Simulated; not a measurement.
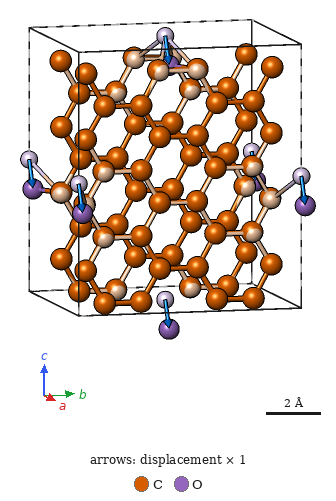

A relaxation of a defect cell of composition C32O. The starting structure is drawn faded, the final one solid; blue arrows show the displacements, at their true length.

The picture is a ball-and-stick view of the larger cell on standard axes (2 times the calculation's cell) (origin shifted), seen slightly off an axis.

Case: O interstitial, charge +0, atoms relaxed.

Theory: DFT PBE+D3(BJ), scalar-relativistic, plane waves, PAW.

Input
```yaml
crystal:
  lattice:
    - [0.0, 0.0, 7.134852261]
    - [1.232369048, 6.4035774147, 3.5674261305]
    - [-6.1618452403, 2.1345258048, 3.5674261305]
  atoms:
    - { symbol: C, position: [0.0, 0.3333333333, 0.6666666667] }
    - { symbol: C, position: [0.5, 0.3333333333, 0.6666666667] }
    - { symbol: C, position: [0.25, 0.5833333333, 0.9166666667] }
    - { symbol: C, position: [0.75, 0.5833333333, 0.9166666667] }
    - { symbol: C, position: [0.875, 0.2083333333, 0.0416666667] }
    - { symbol: C, position: [0.375, 0.2083333333, 0.0416666667] }
    - { symbol: C, position: [0.125, 0.4583333333, 0.2916666667] }
    - { symbol: C, position: [0.625, 0.4583333333, 0.2916666667] }
    - { symbol: C, position: [0.875, 0.7083333333, 0.5416666667] }
    - { symbol: C, position: [0.375, 0.7083333333, 0.5416666667] }
    - { symbol: C, position: [0.125, 0.9583333333, 0.7916666667] }
    - { symbol: C, position: [0.625, 0.9583333333, 0.7916666667] }
    - { symbol: C, position: [0.0, 0.8333333333, 0.1666666667] }
    - { symbol: C, position: [0.5, 0.8333333333, 0.1666666667] }
    - { symbol: C, position: [0.25, 0.0833333333, 0.4166666667] }
    - { symbol: C, position: [0.75, 0.0833333333, 0.4166666667] }
    - { symbol: C, position: [0.125, 0.2916666667, 0.4583333333] }
    - { symbol: C, position: [0.625, 0.2916666667, 0.4583333333] }
    - { symbol: C, position: [0.375, 0.5416666667, 0.7083333333] }
    - { symbol: C, position: [0.875, 0.5416666667, 0.7083333333] }
    - { symbol: C, position: [1.0, 0.1666666667, 0.8333333333] }
    - { symbol: C, position: [0.5, 0.1666666667, 0.8333333333] }
    - { symbol: C, position: [0.25, 0.4166666667, 0.0833333333] }
    - { symbol: C, position: [0.75, 0.4166666667, 0.0833333333] }
    - { symbol: C, position: [0.0, 0.6666666667, 0.3333333333] }
    - { symbol: C, position: [0.5, 0.6666666667, 0.3333333333] }
    - { symbol: C, position: [0.25, 0.9166666667, 0.5833333333] }
    - { symbol: C, position: [0.75, 0.9166666667, 0.5833333333] }
    - { symbol: C, position: [0.125, 0.7916666667, 0.9583333333] }
    - { symbol: C, position: [0.625, 0.7916666667, 0.9583333333] }
    - { symbol: C, position: [0.375, 0.0416666667, 0.2083333333] }
    - { symbol: C, position: [0.875, 0.0416666667, 0.2083333333] }
    - { symbol: O, position: [0.2650285964, -0.0196154379, -0.0112431166] }
basis:
  ecutwfc: 420
  xc_grid: 2
kpoints:
  mp_grid: { grid: [4, 4, 4], shift: [0.0, 0.0, 0.0] }
hamiltonian:
  xc: pbe
  dispersion: d3bj
scf:
  occupations: { method: gaussian, width: 0.1 }
output:
  forces: true
  stress: false
  eigenvalues: true
  write_density: true
  write_potential: true
  elf: true
  volumetric_format: npy
relax:
  adjacent_minimum: "off"
  f_tol: 0.02
  max_steps: 60
```

Command:
```bash
dft run input.yaml --threads 4 --pin off --max-ram 8192MiB --backend cpu --events-out ev --progress --plain --runs-dir out
```

**Describe the change and its energy.**

O33 moves most: 1.13 Å along [1 0 −2]. By element the largest moves are O 1.13 Å, C 0.19 Å. The cell stays as it was. Some distances before and after: C12–O33 2.217 → 1.456 Å, C30–O33 2.194 → 1.456 Å, C29–O33 2.190 → 2.495 Å, C11–O33 2.213 → 2.495 Å. Bond angles that change, for instance: C20–C4–C24 120.0° → 122.2°. Over 15 geometry steps the energy falls by 3.127 eV per cell of the calculation. Largest force component: 0.74 eV/Å at the start, 0.0088 eV/Å at the end. Cost: 3.6 min on 4 threads of AMD EPYC 9R45 96-Core Processor (Zen 5), on a shared host, peak memory 1.6 GiB.

Limits of the set-up: the periodic images lie only 7.1 Å apart, so the values are limited by the cell's size.
